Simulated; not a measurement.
System: AlAs (slab).

Input file:

```
crystal:
  lattice:
    - [4.012545656, 0.0, 0.0]
    - [0.0, 4.012545656, 0.0]
    - [0.0, 0.0, 24.093245608]
  atoms:
    - { symbol: As, position: [0.0, 0.5, 0.3527959719] }
    - { symbol: Al, position: [0.5, 0.5, 0.4116775831] }
    - { symbol: As, position: [0.5, 0.0, 0.4705591944] }
    - { symbol: Al, position: [0.0, 0.0, 0.5294408056] }
    - { symbol: As, position: [0.0, 0.5, 0.5883224169] }
    - { symbol: Al, position: [0.5, 0.5, 0.6472040281] }
basis:
  ecutwfc: 420
kpoints:
  mp_grid: { grid: [7, 7, 1] }
hamiltonian:
  xc: pbesol
scf:
  occupations: { method: gaussian, width: 0.05 }
output:
  forces: true
  eigenvalues: true
  write_density: true
  write_potential: true
  elf: true
  volumetric_format: npy
relax:
  adjacent_minimum: "off"
  f_tol: 0.03
  max_steps: 70
  constraints: [{ sites: [0, 1, 2] }]
efield:
  axis: 3
  dipole_correction: true
  ramp_width: 0.04
```

Run with:

```sh
dft run input.yaml --threads 2 --pin off --max-ram 5120MiB --backend cpu --events-out ev --progress --plain --runs-dir out
```

Relaxed with some atoms held in place (force components of up to 0.5 eV/Å remain on those).

All numbers below come from DFT PBEsol, scalar-relativistic, plane waves, PAW.

Q: What can the converged valence pseudo-density and electron localisation function tell about the bonding?

A: Al–As (2.43 Å): the density is about 0.49 e/Å³ at the midpoint; the ELF peaks at about 0.90 between the atoms.

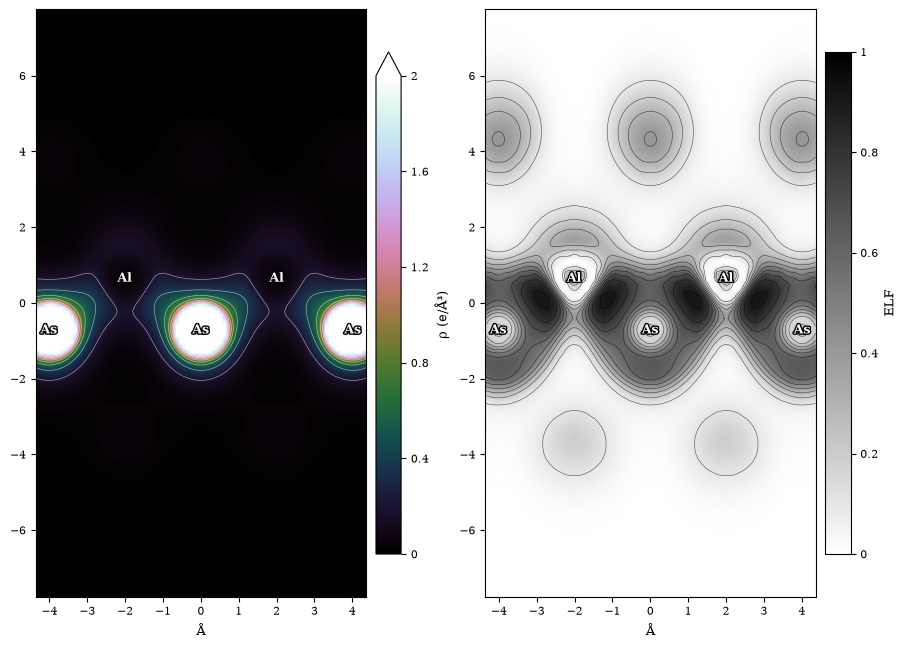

Computed valence pseudo-density and electron localisation function on the (010) plane of the calculation cell, a cut from vacuum to vacuum, in this order. 

Run time: a run of the PBEsol relaxation behind this (6 atoms in its input) took 16 s on 2 threads of Intel Xeon 6975P-C (Granite Rapids), with a peak memory of 0.67 GiB. The host was shared with other jobs. The program was a development build.
